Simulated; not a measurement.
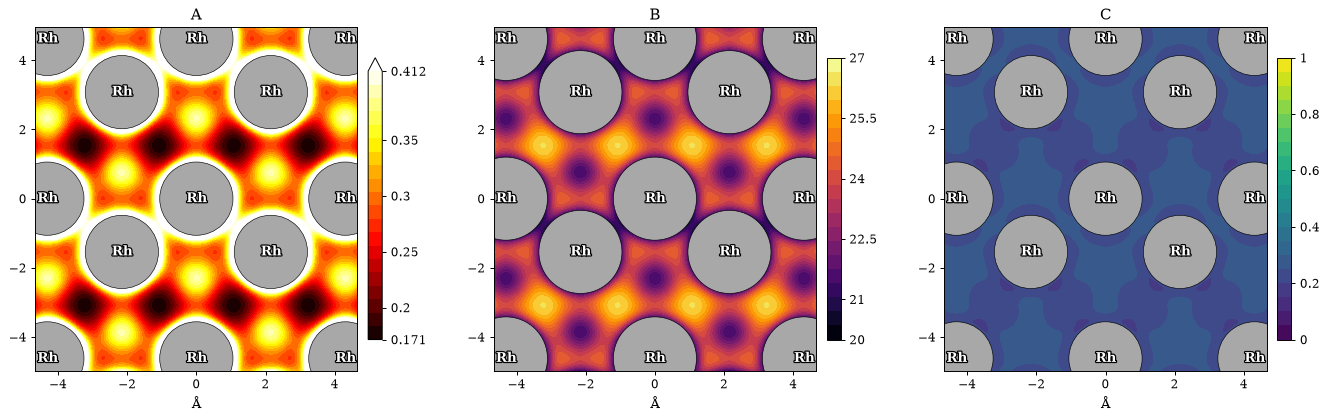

Rh: 3 fields on the (110) plane of the calculation cell, with unlabelled colour scales. Grey discs cover the atomic cores.

Space group P6₃/mmc; a cell that goes back to a database of computed crystals (as listed there, or changed since), not necessarily the ambient phase; computed without spin polarisation.

The calculation used DFT LDA, scalar-relativistic, plane waves, PAW.

### Which field does each panel show? The fields are: electron localisation function, electrostatic potential energy of an electron and valence pseudo-density.

Panel A: valence pseudo-density. Panel B: electrostatic potential energy of an electron (low next to the atoms, rising into the space between them). Panel C: electron localisation function. From the grid: Rh–Rh (2.65 Å): the density is about 0.4 e/Å³ at the midpoint; the ELF is about 0.30 at the midpoint; no shared electron pair shows on this line.

Run time: the LDA cell relaxation behind this (4 atoms in its input) took 3.1 min on one thread of AMD EPYC 9R45 (Zen 5), with a peak memory of 0.75 GiB. The host was shared with other jobs. The program was a development build.
